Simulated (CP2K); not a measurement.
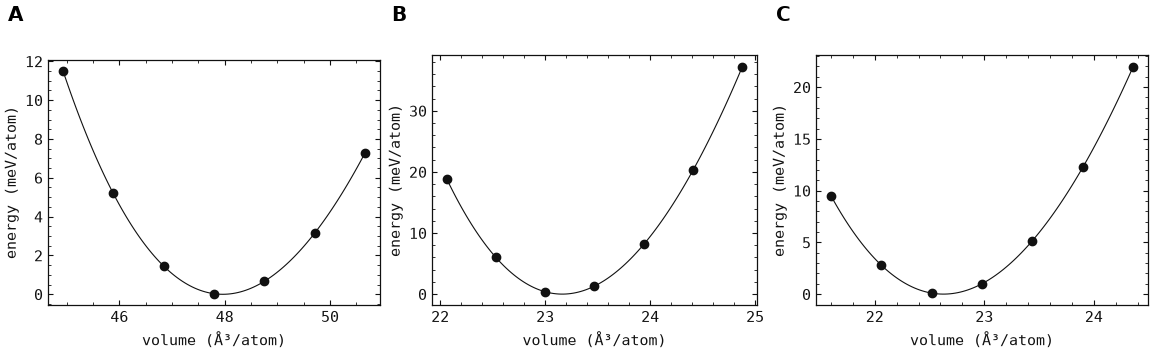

Each panel shows the energy against volume for one of these solids: CaS, Fm-3m (No. 225); CsSnI₃, Pm-3m (No. 221); TaSe₂, P-3m1 (No. 164).

Calculation (CP2K 2026.2): DFT in Gaussian orbitals with a plane-wave density, no spin polarisation; energies at scaled volumes of the given cell, shape and fractions fixed, counted from the fit's minimum, third-order Birch-Murnaghan fit. Level: PBEsol.

Which panel belongs to which solid?

Answer. A is CsSnI₃ (energy from 0.03 meV/atom to 11.51 meV/atom, V0 47.96 Å³/atom, B0 17 GPa); B is TaSe₂ (energy from 0.38 meV/atom to 37.19 meV/atom, V0 23.16 Å³/atom, B0 106 GPa); C is CaS (energy from 0.10 meV/atom to 21.96 meV/atom, V0 22.63 Å³/atom, B0 60.3 GPa).

For TaSe₂, limits of the calculation: shape and atomic fractions are frozen while scaling, which makes layered, chain and framework solids too stiff.

Run times: 3 timed runs behind this (PBEsol equation of state; inputs of 2 to 5 atoms) took 48 s to 3.4 min of wall time each, on 1 to 4 threads of various Arm Neoverse and Intel Xeon processors. The hosts were shared with other jobs, which can slow a run.
